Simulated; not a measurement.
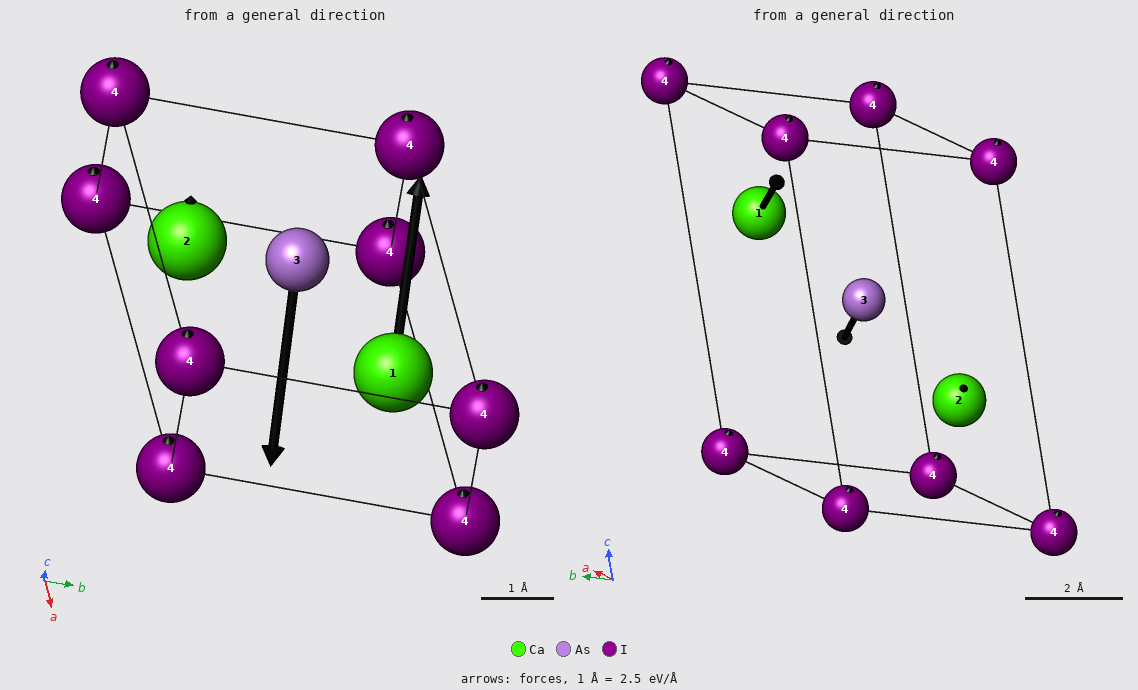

View from two general directions, drawn as a spheres-only model. The wireframe shows the cell (the run's own, in a reduced setting). The arrows are the computed forces on the atoms.

System: Ca$_{2}$AsI. Method used: DFT LDA, scalar-relativistic, plane waves, PAW. It ran with plane waves up to 420 eV, k-points about 0.28 Å⁻¹ apart, Gaussian smearing of 0.05 eV, no spin polarisation.

> Do the forces show a relaxed structure?

No. The atoms still feel forces of up to about 6.4 eV/Å, far above a usual threshold of 0.01 to 0.03 eV/Å.

The structure comes from a structure as deposited in the Crystallography Open Database. The cell was then strained or its atoms displaced on purpose. It went into a calculation with the program.

Timing: the LDA single point behind this (4 atoms in its input) took 34 s (wall time) on one thread of Arm Neoverse V2, with a peak memory of 0.46 GiB. The host was shared, and the program was a development build.
